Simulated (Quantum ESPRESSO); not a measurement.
Band-structure run, with input and output: ZrPbO3 (part 1 of 2)

The run: band-structure run of ZrPbO3 (Pm-3m, 5 atoms in the cell). Method and program: Kohn-Sham DFT of a periodic cell, PBEsol, GBRV 1.5 PBEsol, no spin polarisation (Quantum ESPRESSO 7.5).

The structure derives from a Materials Project entry. The run did not end well.

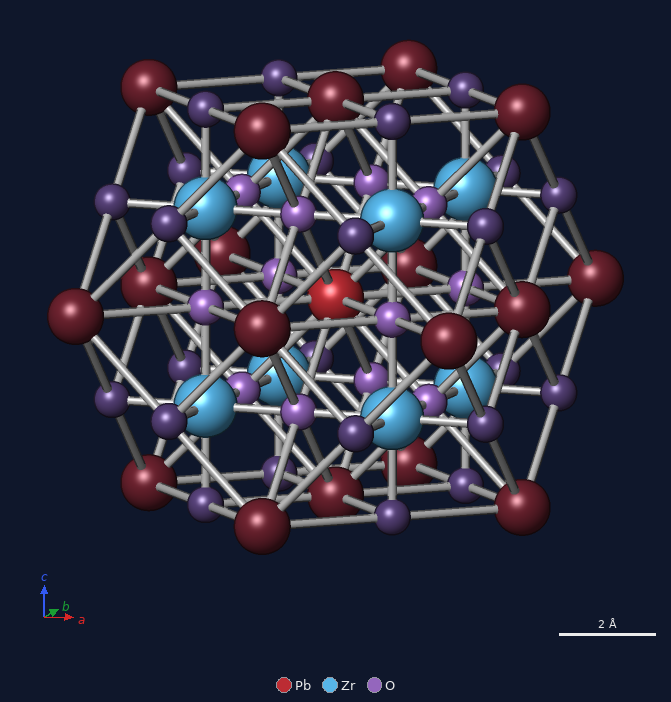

Figure 1. The structure as given in the input (ball-and-stick view of the cell of the calculation, seen slightly off an axis; neighbours outside the cell are drawn fainter). An atom can appear more than once, as a periodic image.

The input:
```
&CONTROL
  calculation = 'scf'
  prefix = 'pwscf'
  outdir = './tmp'
  pseudo_dir = './pseudo'
  tprnfor = .true.
  tstress = .true.
  disk_io = 'low'
/
&SYSTEM
  ibrav = 0
  nat = 5
  ntyp = 3
  ecutwfc = 45
  ecutrho = 360
  nbnd = 31
  occupations = 'smearing'
  smearing = 'fd'
  degauss = 0.00367493
/
&ELECTRONS
  conv_thr = 1d-09
  electron_maxstep = 120
  mixing_beta = 0.5
/
ATOMIC_SPECIES
Pb   207.2000 pb_pbesol_v1.uspp.F.UPF
Zr    91.2240 zr_pbesol_v1.uspp.F.UPF
O     15.9990 o_pbesol_v1.2.uspp.F.UPF
CELL_PARAMETERS angstrom
   4.2089330000    0.0000000000    0.0000000000
   0.0000000000    4.2089330000    0.0000000000
   0.0000000000    0.0000000000    4.2089330000
ATOMIC_POSITIONS crystal
Pb     0.5000000000    0.5000000000    0.5000000000
Zr     0.0000000000    0.0000000000    0.0000000000
O      0.0000000000    0.5000000000    0.0000000000
O      0.0000000000    0.0000000000    0.5000000000
O      0.5000000000    0.0000000000    0.0000000000
K_POINTS automatic
6 6 6 0 0 0
```

File bands.in:
```
&CONTROL
  calculation = 'bands'
  prefix = 'pwscf'
  outdir = './tmp'
  pseudo_dir = './pseudo'
  disk_io = 'low'
  verbosity = 'high'
/
&SYSTEM
  ibrav = 0
  nat = 5
  ntyp = 3
  ecutwfc = 45
  ecutrho = 360
  nbnd = 31
  occupations = 'smearing'
  smearing = 'fd'
  degauss = 0.00367493
/
&ELECTRONS
  conv_thr = 1d-08
  electron_maxstep = 120
  mixing_beta = 0.5
  diago_full_acc = .true.
  startingwfc = 'random'
/
ATOMIC_SPECIES
Pb   207.2000 pb_pbesol_v1.uspp.F.UPF
Zr    91.2240 zr_pbesol_v1.uspp.F.UPF
O     15.9990 o_pbesol_v1.2.uspp.F.UPF
CELL_PARAMETERS angstrom
   4.2089330000    0.0000000000    0.0000000000
   0.0000000000    4.2089330000    0.0000000000
   0.0000000000    0.0000000000    4.2089330000
ATOMIC_POSITIONS crystal
Pb     0.5000000000    0.5000000000    0.5000000000
Zr     0.0000000000    0.0000000000    0.0000000000
O      0.0000000000    0.5000000000    0.0000000000
O      0.0000000000    0.0000000000    0.5000000000
O      0.5000000000    0.0000000000    0.0000000000
K_POINTS crystal
60
 0.0000000000  0.0000000000  0.0000000000 1
 0.0000000000  0.0714285714  0.0000000000 1
 0.0000000000  0.1428571429  0.0000000000 1
 0.0000000000  0.2142857143  0.0000000000 1
 0.0000000000  0.2857142857  0.0000000000 1
 0.0000000000  0.3571428571  0.0000000000 1
 0.0000000000  0.4285714286  0.0000000000 1
 0.0000000000  0.5000000000  0.0000000000 1
 0.0714285714  0.5000000000  0.0000000000 1
 0.1428571429  0.5000000000  0.0000000000 1
 0.2142857143  0.5000000000  0.0000000000 1
 0.2857142857  0.5000000000  0.0000000000 1
 0.3571428571  0.5000000000  0.0000000000 1
 0.4285714286  0.5000000000  0.0000000000 1
 0.5000000000  0.5000000000  0.0000000000 1
 0.4545454545  0.4545454545  0.0000000000 1
 0.4090909091  0.4090909091  0.0000000000 1
 0.3636363636  0.3636363636  0.0000000000 1
 0.3181818182  0.3181818182  0.0000000000 1
 0.2727272727  0.2727272727  0.0000000000 1
 0.2272727273  0.2272727273  0.0000000000 1
 0.1818181818  0.1818181818  0.0000000000 1
 0.1363636364  0.1363636364  0.0000000000 1
 0.0909090909  0.0909090909  0.0000000000 1
 0.0454545455  0.0454545455  0.0000000000 1
 0.0000000000  0.0000000000  0.0000000000 1
 0.0357142857  0.0357142857  0.0357142857 1
 0.0714285714  0.0714285714  0.0714285714 1
 0.1071428571  0.1071428571  0.1071428571 1
 0.1428571429  0.1428571429  0.1428571429 1
 0.1785714286  0.1785714286  0.1785714286 1
 0.2142857143  0.2142857143  0.2142857143 1
 0.2500000000  0.2500000000  0.2500000000 1
 0.2857142857  0.2857142857  0.2857142857 1
 0.3214285714  0.3214285714  0.3214285714 1
 0.3571428571  0.3571428571  0.3571428571 1
 0.3928571429  0.3928571429  0.3928571429 1
 0.4285714286  0.4285714286  0.4285714286 1
 0.4642857143  0.4642857143  0.4642857143 1
 0.5000000000  0.5000000000  0.5000000000 1
 0.4545454545  0.5000000000  0.4545454545 1
 0.4090909091  0.5000000000  0.4090909091 1
 0.3636363636  0.5000000000  0.3636363636 1
 0.3181818182  0.5000000000  0.3181818182 1
 0.2727272727  0.5000000000  0.2727272727 1
 0.2272727273  0.5000000000  0.2272727273 1
 0.1818181818  0.5000000000  0.1818181818 1
 0.1363636364  0.5000000000  0.1363636364 1
 0.0909090909  0.5000000000  0.0909090909 1
 0.0454545455  0.5000000000  0.0454545455 1
 0.0000000000  0.5000000000  0.0000000000 1
 0.5000000000  0.5000000000  0.0000000000 1
 0.5000000000  0.5000000000  0.0625000000 1
 0.5000000000  0.5000000000  0.1250000000 1
 0.5000000000  0.5000000000  0.1875000000 1
 0.5000000000  0.5000000000  0.2500000000 1
 0.5000000000  0.5000000000  0.3125000000 1
 0.5000000000  0.5000000000  0.3750000000 1
 0.5000000000  0.5000000000  0.4375000000 1
 0.5000000000  0.5000000000  0.5000000000 1
```

Hardware: 2 threads of Arm Neoverse V2, 24 GiB of memory available, shared host.

Command:
```bash
OMP_NUM_THREADS=1 mpirun -n 2 pw.x -nk 2 -in pw.in > pw.out
OMP_NUM_THREADS=1 mpirun -n 2 pw.x -nk 2 -in bands.in > bands.out
```

Output:
```
This program is part of the open-source Quantum ESPRESSO suite
     for quantum simulation of materials; please cite
         "P. Giannozzi et al., J. Phys.:Condens. Matter 21 395502 (2009);
         "P. Giannozzi et al., J. Phys.:Condens. Matter 29 465901 (2017);
         "P. Giannozzi et al., J. Chem. Phys. 152 154105 (2020);
          URL
     in publications or presentations arising from this work. More details at

     Message from routine setup:
     using ibrav=0 with symmetry is DISCOURAGED, use correct ibrav instead

     K-points division:     npool     =       2
     Subspace diagonalization in iterative solution of the eigenvalue problem:
     a serial algorithm will be used

     G-vector sticks info
     --------------------
     sticks:   dense  smooth     PW     G-vecs:    dense   smooth      PW
     Sum        1793     889    277                57777    20377    3407

     Using Slab Decomposition

     bravais-lattice index     =            0
     lattice parameter (alat)  =       7.9537  a.u.
     unit-cell volume          =     503.1676 (a.u.)^3
     number of atoms/cell      =            5
     number of atomic types    =            3
     number of electrons       =        44.00
     number of Kohn-Sham states=           31
     kinetic-energy cutoff     =      45.0000  Ry
     charge density cutoff     =     360.0000  Ry
     scf convergence threshold =      1.0E-09
     mixing beta               =       0.5000
     number of iterations used =            8  plain     mixing
     Exchange-correlation= SLA  PW   PSX  PSC
                           (   1   4  10   8   0   0   0)

     celldm(1)=   7.953731  celldm(2)=   0.000000  celldm(3)=   0.000000
     celldm(4)=   0.000000  celldm(5)=   0.000000  celldm(6)=   0.000000

     crystal axes: (cart. coord. in units of alat)
               a(1) = (   1.000000   0.000000   0.000000 )
               a(2) = (   0.000000   1.000000   0.000000 )
               a(3) = (   0.000000   0.000000   1.000000 )

     reciprocal axes: (cart. coord. in units 2 pi/alat)
               b(1) = (  1.000000  0.000000  0.000000 )
               b(2) = (  0.000000  1.000000  0.000000 )
               b(3) = (  0.000000  0.000000  1.000000 )

     PseudoPot. # 1 for Pb read from file:
     pb_pbesol_v1.uspp.F.UPF
     Pseudo is Ultrasoft + core correction, Zval = 14.0
     Generated by new atomic code, or converted to UPF format
     Using radial grid of  899 points,  6 beta functions with:
                l(1) =   0
                l(2) =   0
                l(3) =   1
                l(4) =   1
                l(5) =   2
                l(6) =   2
     Q(r) pseudized with  6 coefficients,  rinner =    1.000   1.000   1.000
                                                       1.000   1.000

     PseudoPot. # 2 for Zr read from file:
     zr_pbesol_v1.uspp.F.UPF
     Pseudo is Ultrasoft + core correction, Zval = 12.0
     Generated by new atomic code, or converted to UPF format
     Using radial grid of  887 points,  6 beta functions with:
                l(1) =   0
                l(2) =   0
                l(3) =   1
                l(4) =   1
                l(5) =   2
                l(6) =   2
     Q(r) pseudized with  6 coefficients,  rinner =    1.200   1.200   1.200
                                                       1.200   1.200

     PseudoPot. # 3 for O  read from file:
     o_pbesol_v1.2.uspp.F.UPF
     Pseudo is Ultrasoft + core correction, Zval =  6.0
     Generated by new atomic code, or converted to UPF format
     Using radial grid of  737 points,  5 beta functions with:
                l(1) =   0
                l(2) =   0
                l(3) =   1
                l(4) =   1
                l(5) =   2
     Q(r) pseudized with  8 coefficients,  rinner =    0.900   0.900   0.900
                                                       0.900   0.900

     atomic species   valence    mass     pseudopotential
     Pb               14.00   207.20000     Pb( 1.00)
     Zr               12.00    91.22400     Zr( 1.00)
     O                 6.00    15.99900     O ( 1.00)

     48 Sym. Ops., with inversion, found

   Cartesian axes

     site n.     atom                  positions (alat units)
         1        Pb     tau(   1) = (   0.5000000   0.5000000   0.5000000  )
         2        Zr     tau(   2) = (   0.0000000   0.0000000   0.0000000  )
         3        O      tau(   3) = (   0.0000000   0.5000000   0.0000000  )
         4        O      tau(   4) = (   0.0000000   0.0000000   0.5000000  )
         5        O      tau(   5) = (   0.5000000   0.0000000   0.0000000  )

     number of k points=    20  Fermi-Dirac smearing, width (Ry)=  0.0037
                       cart. coord. in units 2pi/alat
        k(    1) = (   0.0000000   0.0000000   0.0000000), wk =   0.0092593
        k(    2) = (   0.0000000   0.0000000   0.1666667), wk =   0.0555556
        k(    3) = (   0.0000000   0.0000000   0.3333333), wk =   0.0555556
        k(    4) = (   0.0000000   0.0000000  -0.5000000), wk =   0.0277778
        k(    5) = (   0.0000000   0.1666667   0.1666667), wk =   0.1111111
        k(    6) = (   0.0000000   0.1666667   0.3333333), wk =   0.2222222
        k(    7) = (   0.0000000   0.1666667  -0.5000000), wk =   0.1111111
        k(    8) = (   0.0000000   0.3333333   0.3333333), wk =   0.1111111
        k(    9) = (   0.0000000   0.3333333  -0.5000000), wk =   0.1111111
        k(   10) = (   0.0000000  -0.5000000  -0.5000000), wk =   0.0277778
        k(   11) = (   0.1666667   0.1666667   0.1666667), wk =   0.0740741
        k(   12) = (   0.1666667   0.1666667   0.3333333), wk =   0.2222222
        k(   13) = (   0.1666667   0.1666667  -0.5000000), wk =   0.1111111
        k(   14) = (   0.1666667   0.3333333   0.3333333), wk =   0.2222222
        k(   15) = (   0.1666667   0.3333333  -0.5000000), wk =   0.2222222
        k(   16) = (   0.1666667  -0.5000000  -0.5000000), wk =   0.0555556
        k(   17) = (   0.3333333   0.3333333   0.3333333), wk =   0.0740741
        k(   18) = (   0.3333333   0.3333333  -0.5000000), wk =   0.1111111
        k(   19) = (   0.3333333  -0.5000000  -0.5000000), wk =   0.0555556
        k(   20) = (  -0.5000000  -0.5000000  -0.5000000), wk =   0.0092593

     Dense  grid:    57777 G-vectors     FFT dimensions: (  50,  50,  50)

     Smooth grid:    20377 G-vectors     FFT dimensions: (  36,  36,  36)

     Check: negative core charge=   -0.000003

     Initial potential from superposition of free atoms

     starting charge      43.9959, renormalised to      44.0000

     negative rho (up, down):  7.861E-02 0.000E+00
     Starting wfcs are   34 randomized atomic wfcs

     Self-consistent Calculation

     iteration #  1     ecut=    45.00 Ry     beta= 0.50
     Davidson diagonalization with overlap
     ethr =  1.00E-02,  avg # of iterations =  3.6

     negative rho (up, down):  7.922E-02 0.000E+00

     total energy              =    -359.47381055 Ry
     estimated scf accuracy    <       1.83720264 Ry

     iteration #  2     ecut=    45.00 Ry     beta= 0.50
     Davidson diagonalization with overlap
     ethr =  4.18E-03,  avg # of iterations =  2.0

     negative rho (up, down):  8.010E-02 0.000E+00

     total energy              =    -359.91787040 Ry
     estimated scf accuracy    <       1.33661572 Ry

     iteration #  3     ecut=    45.00 Ry     beta= 0.50
     Davidson diagonalization with overlap
     ethr =  3.04E-03,  avg # of iterations =  2.0

     negative rho (up, down):  8.099E-02 0.000E+00

     total energy              =    -360.16661058 Ry
     estimated scf accuracy    <       0.02524919 Ry

     iteration #  4     ecut=    45.00 Ry     beta= 0.50
     Davidson diagonalization with overlap
     ethr =  5.74E-05,  avg # of iterations =  4.0

     negative rho (up, down):  8.166E-02 0.000E+00

     total energy              =    -360.16917989 Ry
     estimated scf accuracy    <       0.00172359 Ry
```

Timing: the PBEsol band structure behind this (5 atoms in its input) lasted 53 s of wall time on 2 MPI ranks of Arm Neoverse V2. The machine was shared, so the time is rough.
